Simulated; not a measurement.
System: WS₂, space group R3m (No. 160).

Starting cell:
```
CELL_PARAMETERS angstrom
1.55137 0.89568 5.72771
-1.55137 0.89568 5.72771
0.00000 -1.79136 5.72771
ATOMIC_POSITIONS crystal
W 0.99938 0.99938 0.99938
S 0.75731 0.75731 0.75731
S 0.57460 0.57460 0.57460
```

Calculation: proper piezoelectric stress tensor of an insulator from Berry phases at small strains, Voigt columns xx yy zz yz xz xy, Cartesian axes of the cell vectors; plane waves with PAW datasets, Γ-centred k mesh. Level: PBEsol, no spin polarisation.

- wave cutoff: 420 eV
- k mesh: 12×12×12
- occupations: fixed
- pressure: 7 GPa
- ions: relaxed
- strain amplitude: 0.002

Describe the result: the piezoelectric tensor e in Voigt notation.

The largest components, equal in size at 0.463 C/m², are e16, e21 and e22. Eight components exceed 1 % of the largest: e15 = −0.090, e16 = −0.463, e21 = −0.463, e22 = 0.463, e24 = −0.090, e31 = −0.038, e32 = −0.038, e33 = −0.281 C/m².

```tsv
	xx	yy	zz	yz	xz	xy
x	0.000	0.000	0.000	0.000	-0.090	-0.463
y	-0.463	0.463	0.000	-0.090	0.000	0.000
z	-0.038	-0.038	-0.281	0.000	0.000	0.000
```

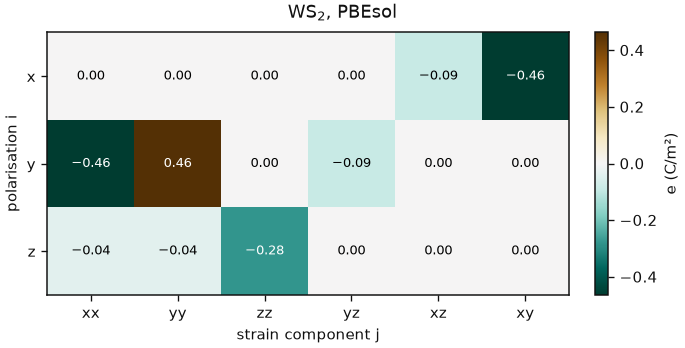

Keep in mind: a crossing between the sampled k points may be missed; gap may have closed between mesh points.

Cost: the PBEsol elastic-constant run behind this (3 atoms in its input) took 9.6 min of wall time on one thread of Intel Xeon 6975P-C (Granite Rapids), with a peak memory of 0.98 GiB. The command was `dft run input.yaml --threads 1 --pin off --max-ram 3072MiB --backend cpu --events-out ev --progress --plain --runs-dir out`. The host was shared with other jobs. The program was a development build.
